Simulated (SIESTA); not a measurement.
# TiAl: 7 runs along one coordinate

System: TiAl (Pm-3m, 2 atoms in the cell).
Method: Kohn-Sham DFT of a periodic cell, LDA, PseudoDojo 0.4 standard, converted to PSML, no spin polarisation (SIESTA 5.4.2).

The 7 runs differ only in the geometry, by an even scaling of the cell at fixed fractional positions. The structure derives from a Materials Project entry.

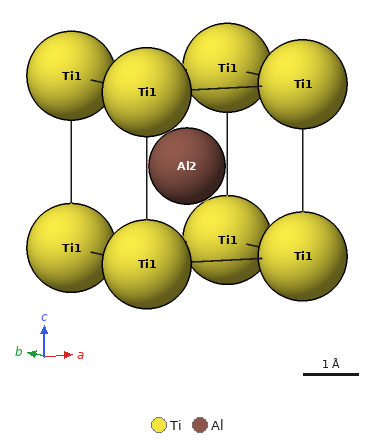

Figure 1. The structure of run 4 (spheres-only view of the cell of the calculation, seen at an oblique angle; atoms are numbered from 1 in the order of the input). An atom can appear more than once, as a periodic image.

### Input of run 4
```
SystemName                      TiAl
SystemLabel                     TiAl
NumberOfSpecies                 2
NumberOfAtoms                   2
%block ChemicalSpeciesLabel
  1  22 Ti
  2  13 Al
%endblock ChemicalSpeciesLabel

LatticeConstant                 1.0 Ang
%block LatticeVectors
     3.1790640000     0.0000000000     0.0000000000
     0.0000000000     3.1790640000     0.0000000000
     0.0000000000     0.0000000000     3.1790640000
%endblock LatticeVectors
AtomicCoordinatesFormat         Fractional
%block AtomicCoordinatesAndAtomicSpecies
     0.0000000000     0.0000000000     0.0000000000  1  Ti
     0.5000000000     0.5000000000     0.5000000000  2  Al
%endblock AtomicCoordinatesAndAtomicSpecies

%block kgrid.MonkhorstPack
    8   0   0  0.0
    0   8   0  0.0
    0   0   8  0.0
%endblock kgrid.MonkhorstPack
XC.Functional                   LDA
XC.Authors                      PW92
PAO.BasisSize                   DZP
PAO.EnergyShift                 0.003 Ry
Mesh.Cutoff                     800 Ry
OccupationFunction              FD
ElectronicTemperature           0.05 eV
MaxSCFIterations                120
SCF.MustConverge                false
SCF.Mixer.Method                Pulay
SCF.Mixer.Weight                0.25
SCF.Mixer.History               8
SCF.DM.Tolerance                5.0e-05
SCF.H.Tolerance                 1.0e-03 eV
WriteForces                     true
Charge.Mulliken                 end
%block PAO.Basis
  Ti 5
  n=3 0 2
    3.157 0.000
  n=4 0 2
    8.686 0.000
  n=3 1 2
    3.575 0.000
  n=4 1 1
    8.686
  n=3 2 2
    6.229 0.000
%endblock PAO.Basis
```

Command:
```bash
siesta TiAl.fdf > TiAl.out 2>&1
```

Run 5 differs from it as follows:
```diff
-     3.1790640000     0.0000000000     0.0000000000
-     0.0000000000     3.1790640000     0.0000000000
-     0.0000000000     0.0000000000     3.1790640000
+     3.2001180175     0.0000000000     0.0000000000
+     0.0000000000     3.2001180175     0.0000000000
+     0.0000000000     0.0000000000     3.2001180175
```

### Results, with one run withheld

| run | volume per atom (Å³) | free energy per atom, from the lowest run given (meV) | pressure (GPa) |
| --- | --- | --- | --- |
| 1 | 15.101 | 1.05 | 1.84 |
| 2 | 15.422 | 0.00 | −0.77 |
| 3 | 15.743 | 4.15 | −3.31 |
| 4 | 16.065 | 13.12 | −5.57 |
| 5 | 16.386 | ? | ? |
| 6 | 16.707 | 43.36 | −9.40 |
| 7 | 17.028 | 63.95 | −11.07 |

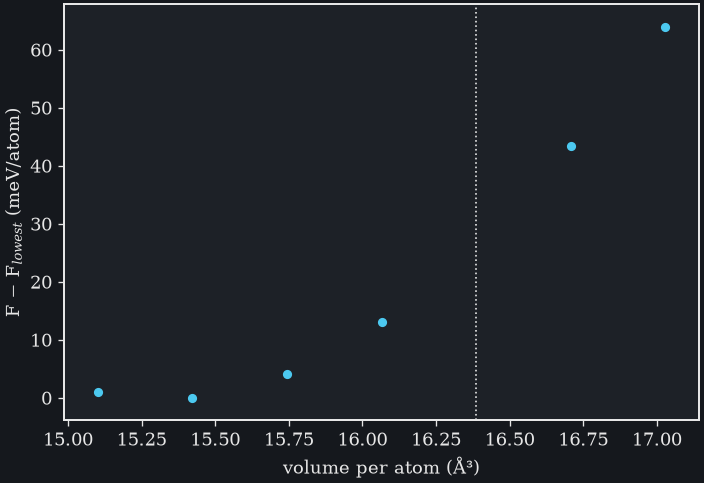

Figure 2. Free energy per atom of the runs given; the dotted line marks run 5.

Fit the runs given and predict run 5.

A cubic polynomial in V^(−2/3) (the Birch–Murnaghan form), fitted to the 6 runs given, misses them by at most 0.02 meV per atom. With x = V^(−2/3) − 0.15757 Å⁻², it reads F = 10.553 − 4782.4 x + 5.3023e+05 x² − 3.3849e+05 x³ (meV per atom). At run 5 it gives 26.30 meV per atom, and the run itself gives 26.35. The slope of the fit gives a pressure −dF/dV of −7.59 GPa there, and the run prints −7.55 GPa. The fit has its minimum at 15.322 Å³ per atom, where V d²F/dV² gives 128 GPa: the bulk modulus at this level, since symmetry fixes the shape and the positions.

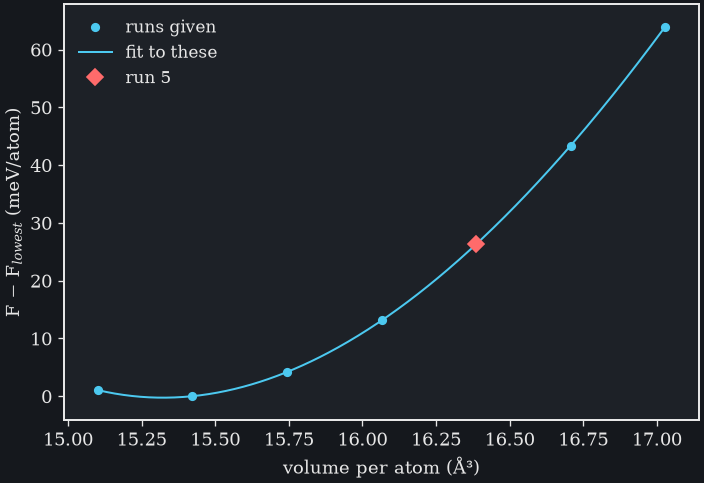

Figure 3. The fit and the withheld run.

### Some lines of the output (run 5)
```
[...]
outcell: Cell volume (Ang**3)        :     32.7716
stepf: Fermi-Dirac step function
siesta: Etot    =     -1678.662543
siesta: FreeEng =     -1678.684009
        iscf     Eharris(eV)        E_KS(eV)     FreeEng(eV)     dDmax    Ef(eV) dHmax(eV)
siesta: E_KS(eV) =            -1679.4038
siesta: E_KS - E_eggbox =     -1679.4038
siesta: Etot    =     -1679.403779
siesta: FreeEng =     -1679.428334
siesta:         Fermi =      -6.744493
siesta: Cell volume =         32.771626 Ang**3
    Orbital volume contribution        =           3.324666 eV
```

Notes: Points of doubt noted for this run: mulliken charges of long orbitals. With a small basis of atomic orbitals these values can differ much from converged plane-wave results.

Cost: 7 timed runs behind this (LDA single point; inputs of 2 atoms) needed 1.7 to 2.2 min of wall time each (median 1.9 min), on one thread of Arm Neoverse V2. The hosts were shared, so the times are rough.
